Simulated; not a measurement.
## Geometry relaxation of Ta (part 2 of 2)

Ta (slab, 8 atoms in the cell); DFT PBE+D3(BJ), scalar-relativistic, plane waves, PAW, no spin polarisation; cutoff 420 eV, 6×6×1 k-mesh, Gaussian smearing of 0.1 eV. The structure derives from an entry of the Crystallography Open Database. The input holds or restrains some coordinates. It belongs to a series of runs on one base structure; here: clean slab, lower half held.

Geometry of the input (Å; fractional positions):
```
4.6456  0.0000  0.0000
-2.3228  4.0232  0.0000
0.0000  0.0000  23.6380
Ta 0.6667  0.3333  0.3596
Ta 0.3333  0.6667  0.3997
Ta 0.0000  0.0000  0.4398
Ta 0.6667  0.3333  0.4799
Ta 0.3333  0.6667  0.5201
Ta 0.0000  0.0000  0.5602
Ta 0.6667  0.3333  0.6003
Ta 0.3333  0.6667  0.6404
```

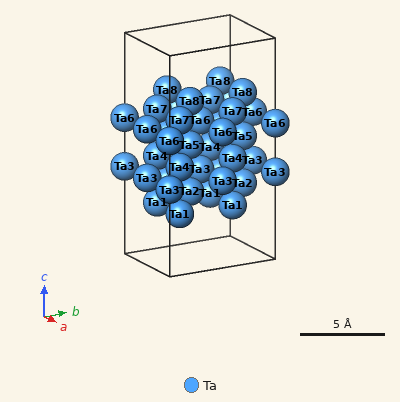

**Figure 1.** The geometry at step 2 of the log (spheres-only view of the 2 × 2 repeat of the cell, with the vacuum cut short, seen slightly off an axis; atoms are numbered from 1 in the order of the input).

**Output, continued**
```
SCF iter   1: F=—  HF=-79454.733501 eV  |F-HF|=—  |Δ(HF+E_count)|=         —  Δρ=3.81e-3  dr2=5.33e-1  ethr=4.78e-4  p=-0.049 e·Å  D=-2.01e-2 V/Å  ΔV_dip=0.48 eV  dr2_dipole=1.02e-1  V_vac-E_F(+/−)=3.84/3.36 eV  ⟨swp⟩=1.0  Hψ=1267  notcnv=0  defer=13
efield: sawtooth ramp at fractional position 0.9800 (handed on by an earlier solve), width 0.0400; the density the first Hamiltonian is built on has a dipole p = -0.049 e·Å; the dipole correction subtracts the counter field D = -2.01e-2 V/Å, which shifts the + side's vacuum level by +0.48 eV against the − side's; the planar-averaged density in the ramp window peaks in size at 4.6e-6 e/Å³
preconditioner: auto → LDOS  [metal: Δε(μ)=0.016 eV  Ē_g=3.435 eV  σ=0.100 eV  W_gap=0.09  n_scr=82 (ndim 8)  ℏωp=11.2 eV  f_vac=0.581  D(μ)=9.56/eV (n_scr^D=68)  β→1.0]
SCF iter   2: F=—  HF=-79454.719820 eV  |F-HF|=—  |Δ(HF+E_count)|=   1.37e-2  Δρ=1.65e-3  dr2=1.14e-1  ethr=4.78e-4  p=-0.053 e·Å  D=-2.16e-2 V/Å  ΔV_dip=0.51 eV  dr2_dipole=2.03e-2  V_vac-E_F(+/−)=3.90/3.39 eV  ⟨swp⟩=1.9  Hψ=457  notcnv=0  defer=13
SCF iter   3: F=—  HF=-79454.715867 eV  |F-HF|=—  |Δ(HF+E_count)|=   3.95e-3  Δρ=5.63e-4  dr2=1.13e-2  ethr=1.10e-4  p=-0.044 e·Å  D=-1.80e-2 V/Å  ΔV_dip=0.43 eV  dr2_dipole=1.39e-3  V_vac-E_F(+/−)=3.80/3.37 eV  ⟨swp⟩=2.0  Hψ=519  notcnv=0  defer=13
SCF iter   4: F=—  HF=-79454.715532 eV  |F-HF|=—  |Δ(HF+E_count)|=   3.35e-4  Δρ=1.17e-4  dr2=1.70e-4  ethr=1.08e-5  p=-0.044 e·Å  D=-1.80e-2 V/Å  ΔV_dip=0.42 eV  dr2_dipole=1.66e-6  V_vac-E_F(+/−)=3.80/3.38 eV  ⟨swp⟩=2.0  Hψ=587  notcnv=0  defer=13
SCF iter   5: F=-79454.715524 eV  HF=-79454.715528 eV  |F-HF|=3.90e-6  |Δ(HF+E_count)|=   4.41e-6  Δρ=3.89e-5  dr2=1.37e-5  ethr=1.59e-8  p=-0.043 e·Å  D=-1.76e-2 V/Å  ΔV_dip=0.42 eV  dr2_dipole=1.92e-7  V_vac-E_F(+/−)=3.79/3.38 eV  ⟨swp⟩=23.6  Hψ=5126  notcnv=0
SCF 4 converged in 5 iterations: F = -79454.715524 eV  dr2 = 1.37e-5
relax step   4: F+E_penalty+E_count = -79454.71552383 eV  Δ(F+E_penalty+E_count) = -2.195e-2 eV  max|allowed force component| = 3.577e-2 eV/Å  Δτ_max = 0.0676 Å  (5 SCF iters, dr2 threshold 1.65e-5 eV, accepted)
SCF iter   1: F=—  HF=-79454.715547 eV  |F-HF|=—  |Δ(HF+E_count)|=         —  Δρ=3.69e-4  dr2=5.68e-3  ethr=3.85e-5  p=-0.043 e·Å  D=-1.76e-2 V/Å  ΔV_dip=0.42 eV  dr2_dipole=1.03e-3  V_vac-E_F(+/−)=3.79/3.38 eV  ⟨swp⟩=1.3  Hψ=576  notcnv=0
efield: sawtooth ramp at fractional position 0.9800 (handed on by an earlier solve), width 0.0400; the density the first Hamiltonian is built on has a dipole p = -0.043 e·Å; the dipole correction subtracts the counter field D = -1.76e-2 V/Å, which shifts the + side's vacuum level by +0.42 eV against the − side's; the planar-averaged density in the ramp window peaks in size at 5.2e-6 e/Å³
preconditioner: auto → LDOS  [metal: Δε(μ)=0.059 eV  Ē_g=3.449 eV  σ=0.100 eV  W_gap=0.31  n_scr=82 (ndim 8)  ℏωp=11.2 eV  f_vac=0.581  D(μ)=9.21/eV (n_scr^D=68)  β→1.0]
SCF iter   2: F=—  HF=-79454.715466 eV  |F-HF|=—  |Δ(HF+E_count)|=   8.14e-5  Δρ=2.31e-4  dr2=2.31e-3  ethr=5.46e-6  p=-0.044 e·Å  D=-1.80e-2 V/Å  ΔV_dip=0.43 eV  dr2_dipole=4.43e-4  V_vac-E_F(+/−)=3.81/3.38 eV  ⟨swp⟩=1.7  Hψ=543  notcnv=0
SCF iter   3: F=—  HF=-79454.715384 eV  |F-HF|=—  |Δ(HF+E_count)|=   8.12e-5  Δρ=5.29e-5  dr2=7.15e-5  ethr=2.23e-6  p=-0.043 e·Å  D=-1.76e-2 V/Å  ΔV_dip=0.42 eV  dr2_dipole=7.15e-6  V_vac-E_F(+/−)=3.80/3.38 eV  ⟨swp⟩=2.0  Hψ=503  notcnv=0
SCF iter   4: F=—  HF=-79454.715649 eV  |F-HF|=—  |Δ(HF+E_count)|=   2.64e-4  Δρ=1.35e-5  dr2=2.48e-6  ethr=6.87e-8  p=-0.043 e·Å  D=-1.76e-2 V/Å  ΔV_dip=0.42 eV  dr2_dipole=5.66e-8  V_vac-E_F(+/−)=3.80/3.38 eV  ⟨swp⟩=2.1  Hψ=585  notcnv=0
SCF iter   5: F=—  HF=-79454.715649 eV  |F-HF|=—  |Δ(HF+E_count)|=   3.85e-7  Δρ=3.80e-6  dr2=1.67e-7  ethr=2.38e-9  p=-0.043 e·Å  D=-1.76e-2 V/Å  ΔV_dip=0.42 eV  dr2_dipole=3.30e-8  V_vac-E_F(+/−)=3.79/3.38 eV  ⟨swp⟩=2.9  Hψ=731  notcnv=0
SCF iter   6: F=-79454.715649 eV  HF=-79454.715649 eV  |F-HF|=2.21e-8  |Δ(HF+E_count)|=   1.32e-7  Δρ=1.40e-6  dr2=1.92e-8  ethr=9.62e-11  p=-0.043 e·Å  D=-1.76e-2 V/Å  ΔV_dip=0.42 eV  dr2_dipole=2.55e-11  V_vac-E_F(+/−)=3.79/3.38 eV  ⟨swp⟩=18.4  Hψ=3762  notcnv=0
SCF 5 converged in 6 iterations: F = -79454.715649 eV  dr2 = 1.92e-8
relax step   5: F+E_penalty+E_count = -79454.71564914 eV  Δ(F+E_penalty+E_count) = -1.253e-4 eV  max|allowed force component| = 6.946e-3 eV/Å  Δτ_max = 0.0061 Å  (6 SCF iters, accepted)
WARN: The output density's exchange-correlation potential varies sharply where the density is thin. Do not read a vacuum level from v_tot or v_xc, or from such a field of the output density. On a cell that repeats whose density bears no net charge and no dipole along the vacuum's axis use v_es (v_loc + v_h of the components); under efield.dipole_correction with no amplitude use v_es + v_field, which holds any external_charges[].barrier, or the levels of the report's work_function block, which leave it out; under a non-zero efield.amplitude the vacuum is tilted and has no level; on a cell that repeats and bears such a dipole with no correction it is tilted too, and efield.dipole_correction with no amplitude gives each side of its ramp a level where efield: is served; in a cell that repeats whose density bears a net charge (total_charge, or a fill off its count) it is curved and has none; of a slab under crystal.periodic whose density bears no net charge use v_es, which has a level on each side, short of where the two are joined; of another it falls or rises all the way out and has none; of a slab beside external_charges read slab_vacuum_level instead, which it has where they leave it neutral. The grid or the basis barely resolves most such structure, and the values can differ between equally converged runs; as a rule a tighter scf.convergence.dr2_threshold does not remove it. Where the density itself ripples (under the LDA too) a higher basis.ecutwfc lessens it. The files hold the spikes' plane waves up to the density's cutoff. Files: v_tot_of_output_density and the like, and their columns of v_z.tsv (output.write_potential); v_xc_of_output_density and the like, and their columns of v_comp_z.tsv (output.write_potential_components). Measured: with its Gaussian average of σ = 0.25 Å subtracted twice, the exchange-correlation potential is over 0.1 eV at 85 of the grid points where the equally averaged density (valence and model cores) is under 1e-3 e/Å³, and 0.363 eV at the most among them, at an averaged density of 1.3e-8 e/Å³. The input density's (outcome.potential() and, of a run that writes arrays, v_tot and v_xc) is over 0.1 eV, so measured, at 27 points of its own thin density, 0.187 eV at the most. See output.write_potential in the manual, Limitations
SCF converged after 6 iterations
Free energy (F): -79454.715649 eV
Harris-Foulkes:  -79454.715649 eV  (|F-HF|=2.21e-8)
Internal energy: -79454.669870 eV  (E = F + TS)
E sigma→0 (E₀):  -79454.692760 eV
Entropy (-TS):   -0.045779 eV (-5.722 meV/atom)
Fermi energy:    3.809490 eV
Dipole field:    D = -0.017570 V/Å  (p = -0.042897 e·Å, saw-weighted, corrected)
Work function:   Φ+ = 3.7946 eV   Φ− = 3.3793 eV
Levels:          The Fermi level and band energies are counted from a zero that moves with the ramp; work functions are not
--- Per-component energies (eV) ---
  E_band       = -2387.455461
  E_kinetic    = 2919.324751
  E_local      = -101150.006849  (includes V_loc(G=0)·N_el)
  E_nonlocal   = 123.166969
  E_hartree    = 49122.604591
  E_xc         = -1740.068311
  E_vxc        = -1622.235790  (∫ρ·V_xc dr)
  E_paw        = -67172.888501  (= ΣΔE_a)
  E_vpaw       = -902.863743  (= ΣTr[D̂ρ^β])
  E_aug_tail   = 0.001207  (compensation charges beyond the density's cutoff)
  E_efield     = 0.000377  (sawtooth field / dipole correction)
  E_vefield    = -0.072750  (∫n·V_field dr)
  E_ewald      = 38446.716553
  E_disp       = -3.520657  (pairwise vdW)
  E_smearing   = -0.045779  (= −TS)
  E_closure    = 0.000000  (closes the sum)
  Σ components = -79454.715649   (vs F -79454.715649, Δ=0.00e0)
--- Forces (eV/Å), atoms counted from 1 ---
  atom   1  Ta     0.00000000    -0.00000000     1.68591477
  atom   2  Ta     0.00000000     0.00000000    -0.02025698
  atom   3  Ta    -0.00000000     0.00000000    -1.08300695
  atom   4  Ta    -0.00000000    -0.00000000    -0.57438515
  atom   5  Ta     0.00000000     0.00000000    -0.00284190
  atom   6  Ta     0.00000000    -0.00000000    -0.00052680
  atom   7  Ta     0.00000000    -0.00000000    -0.00694594
  atom   8  Ta    -0.00000000     0.00000000     0.00206343
  max |Σ_I F_I| component: 1.45e-5 eV/Å
--- Band table (eV; the first three rows and the last of 7) ---
  k-point 0: bands = ["-64.0672", "-63.7526", "-63.6070", "-63.5862", "-63.2422", "-63.1861", "-63.1471", "-63.0581", "-30.7664", "-30.6161", "-30.5627", "-30.5627", "-30.4326", "-30.4326", "-30.3198", "-30.3198", "-30.2879", "-30.2800", "-30.2800", "-30.0385", "-29.9578", "-29.9514", "-29.9514", "-29.9418", "-29.6204", "-29.6204", "-29.4972", "-29.4811", "-29.4811", "-29.3667", "-29.3248", "-29.3248", "-3.6127", "-1.9495", "0.2149", "0.2149", "0.2332", "1.4195", "1.4195", "1.8159", "2.0785", "2.1853", "2.1853", "2.2576", "2.4852", "2.4852", "2.8317", "2.8317", "3.1726", "3.1726", "3.5742", "3.5812", "3.5812", "3.8947", "4.1443", "4.1443", "4.5327", "5.6697", "6.1756", "6.1756", "6.3357", "6.3357", "7.0511"]
  k-point 1: bands = ["-64.0667", "-63.7506", "-63.6057", "-63.5851", "-63.2437", "-63.1883", "-63.1433", "-63.0636", "-30.7754", "-30.6404", "-30.5889", "-30.5673", "-30.5240", "-30.4750", "-30.3191", "-30.3116", "-30.2843", "-30.2143", "-30.2131", "-30.0503", "-29.9600", "-29.9474", "-29.9157", "-29.8378", "-29.6293", "-29.6098", "-29.5338", "-29.4805", "-29.4797", "-29.3888", "-29.3454", "-29.3229", "-3.2166", "-1.6574", "0.1829", "0.4080", "0.4428", "0.9678", "1.4476", "1.5806", "1.5811", "1.9144", "2.1064", "2.2756", "2.5613", "2.6676", "2.8222", "2.8745", "3.4007", "3.4127", "3.5919", "3.7049", "3.9094", "4.0610", "4.1805", "4.4712", "4.7489", "5.6364", "5.9174", "6.0558", "6.0710", "6.1258", "6.8957"]
  k-point 2: bands = ["-64.0659", "-63.7467", "-63.6030", "-63.5826", "-63.2467", "-63.1929", "-63.1330", "-63.0771", "-30.7966", "-30.6874", "-30.6506", "-30.6069", "-30.5599", "-30.4459", "-30.3657", "-30.3294", "-30.2601", "-30.1892", "-30.1350", "-30.0136", "-29.9443", "-29.9115", "-29.8484", "-29.7369", "-29.6631", "-29.6222", "-29.5869", "-29.5057", "-29.4811", "-29.4151", "-29.3329", "-29.3195", "-2.1442", "-0.9225", "0.1500", "0.1804", "0.6365", "0.8588", "1.0667", "1.1106", "1.8891", "1.9970", "2.1566", "2.1595", "2.5184", "2.6195", "2.7505", "2.8073", "3.3261", "3.3850", "3.6938", "3.8598", "3.9500", "4.2613", "4.3270", "4.6327", "5.0522", "5.3474", "5.5170", "5.8263", "5.8765", "6.2758", "6.2855"]
  k-point 6: bands = ["-64.0652", "-63.7440", "-63.6008", "-63.5805", "-63.2488", "-63.1965", "-63.1194", "-63.0934", "-30.8153", "-30.7330", "-30.6286", "-30.5637", "-30.5287", "-30.4038", "-30.3920", "-30.3805", "-30.2796", "-30.2746", "-30.2200", "-29.9976", "-29.9389", "-29.8551", "-29.8112", "-29.6452", "-29.6251", "-29.6015", "-29.5913", "-29.5502", "-29.5230", "-29.3883", "-29.3448", "-29.3093", "-0.5385", "-0.4597", "-0.4512", "0.1327", "0.5748", "0.6260", "0.9829", "1.0972", "1.6903", "2.1168", "2.5854", "2.6665", "2.6884", "2.7677", "2.8477", "3.0689", "3.4062", "3.5393", "3.6809", "3.7340", "3.7937", "3.8007", "3.9762", "4.1390", "4.6598", "5.1245", "5.1490", "5.4264", "5.5700", "5.6126", "6.3147"]
--- Relaxed structure (5 steps of the walk, 5 accepted, 0 SCFs on fresh bases) ---
  F+E_penalty+E_count = -79454.71564914 eV   max|allowed force component| = 6.946e-3 eV/Å
  atoms:
    - { symbol: Ta, position: [0.6666666666666666, 0.3333333333333333, 0.35959083970000005] }
    - { symbol: Ta, position: [0.3333333333333333, 0.6666666666666666, 0.3997077427] }
    - { symbol: Ta, position: [0.0, 0.0, 0.43982464560000006] }
    - { symbol: Ta, position: [0.6666666666666666, 0.3333333333333333, 0.4799415485] }
    - { symbol: Ta, position: [0.3333333333333333, 0.6666666666666666, 0.5165626847565521] }
    - { symbol: Ta, position: [2.391444608920126e-18, 3.8296273541533165e-34, 0.5638415340849651] }
    - { symbol: Ta, position: [0.6666666666666666, 0.3333333333333333, 0.5989960915889321] }
    - { symbol: Ta, position: [0.3333333333333333, 0.6666666666666666, 0.6279207030955811] }
```

**Trajectory as extended XYZ (Å, eV, eV/Å), 5 frames, from step=1 to step=5**
```
8
Lattice="4.6456 0.0000 0.0000 -2.3228 4.0232 0.0000 0.0000 0.0000 23.6380" Properties=species:S:1:pos:R:3:forces:R:3 step=1 energy=-79454.36105
Ta    2.3228    1.3411    8.5000    0.0000   0.0000   1.9506
Ta    0.0000    2.6821    9.4483    0.0000   0.0000  -0.1197
Ta    0.0000    0.0000   10.3966    0.0000   0.0000  -1.1495
Ta    2.3228    1.3411   11.3448    0.0000   0.0000  -0.2650
Ta    0.0000    2.6821   12.2931    0.0000   0.0000   0.2649
Ta    0.0000    0.0000   13.2414    0.0000   0.0000   1.1495
Ta    2.3228    1.3411   14.1897    0.0000   0.0000   0.1198
Ta    0.0000    2.6821   15.1380    0.0000   0.0000  -1.9505
8
Lattice="4.6456 0.0000 0.0000 -2.3228 4.0232 0.0000 0.0000 0.0000 23.6380" Properties=species:S:1:pos:R:3:forces:R:3 step=2 energy=-79454.67317
Ta    2.3228    1.3411    8.5000    0.0000   0.0000   1.7425
Ta    0.0000    2.6821    9.4483    0.0000   0.0000   0.1531
Ta    0.0000    0.0000   10.3966    0.0000   0.0000  -0.8774
Ta    2.3228    1.3411   11.3448    0.0000   0.0000  -0.1351
Ta    0.0000    2.6821   12.2949    0.0000   0.0000  -0.6136
Ta    0.0000    0.0000   13.3565    0.0000   0.0000   0.0755
Ta    2.3228    1.3411   14.1899    0.0000   0.0000  -0.0199
Ta    0.0000    2.6821   14.9383    0.0000   0.0000  -0.3261
8
Lattice="4.6456 0.0000 0.0000 -2.3228 4.0232 0.0000 0.0000 0.0000 23.6380" Properties=species:S:1:pos:R:3:forces:R:3 step=3 energy=-79454.69357
Ta    2.3228    1.3411    8.5000    0.0000   0.0000   1.6486
Ta    0.0000    2.6821    9.4483    0.0000   0.0000  -0.1916
Ta    0.0000    0.0000   10.3966    0.0000   0.0000  -1.2674
Ta    2.3228    1.3411   11.3448    0.0000   0.0000  -0.9486
Ta    0.0000    2.6821   12.1552    0.0000   0.0000   0.4088
Ta    0.0000    0.0000   13.2975    0.0000   0.0000   0.0162
Ta    2.3228    1.3411   14.1275    0.0000   0.0000   0.0354
Ta    0.0000    2.6821   14.7721    0.0000   0.0000   0.2973
8
Lattice="4.6456 0.0000 0.0000 -2.3228 4.0232 0.0000 0.0000 0.0000 23.6380" Properties=species:S:1:pos:R:3:forces:R:3 step=4 energy=-79454.71552
Ta    2.3228    1.3411    8.5000    0.0000   0.0000   1.6889
Ta    0.0000    2.6821    9.4483    0.0000   0.0000  -0.0391
Ta    0.0000    0.0000   10.3966    0.0000   0.0000  -1.0965
Ta    2.3228    1.3411   11.3448    0.0000   0.0000  -0.6103
Ta    0.0000    2.6821   12.2071    0.0000   0.0000   0.0270
Ta    0.0000    0.0000   13.3255    0.0000   0.0000  -0.0021
Ta    2.3228    1.3411   14.1530    0.0000   0.0000   0.0358
Ta    0.0000    2.6821   14.8396    0.0000   0.0000  -0.0026
8
Lattice="4.6456 0.0000 0.0000 -2.3228 4.0232 0.0000 0.0000 0.0000 23.6380" Properties=species:S:1:pos:R:3:forces:R:3 step=5 energy=-79454.71565
Ta    2.3228    1.3411    8.5000    0.0000   0.0000   1.6859
Ta    0.0000    2.6821    9.4483    0.0000   0.0000  -0.0203
Ta    0.0000    0.0000   10.3966    0.0000   0.0000  -1.0830
Ta    2.3228    1.3411   11.3448    0.0000   0.0000  -0.5744
Ta    0.0000    2.6821   12.2105    0.0000   0.0000  -0.0028
Ta    0.0000    0.0000   13.3281    0.0000   0.0000  -0.0005
Ta    2.3228    1.3411   14.1591    0.0000   0.0000  -0.0069
Ta    0.0000    2.6821   14.8428    0.0000   0.0000   0.0021
```

**Summary**

```csv
quantity,value
outcome,converged under the restraints of the input
electrons treated,104
free energy,−79454.7156 eV
"work function, top face",3.79 eV
"work function, bottom face",3.38 eV
Fermi energy,3.809 eV
gap on the k-point mesh,none (metallic)
final volume,441.80 Å³
work function (upper face),3.79 eV
"largest force (length of the vector) at the end, held atoms and coordinates included",1.686 eV/Å
hardware,"4 threads of Intel Xeon @ 2.50GHz (Skylake/Cascade Lake), 192 GiB of memory available, shared host"
wall time,37 s (CPU time 2.3 min)
peak memory,0.96 GiB
```

**Remarks**

Warnings of the run: the exchange-correlation potential is rough where the density is thin. Spin–orbit coupling is left out, which matters for Ta.
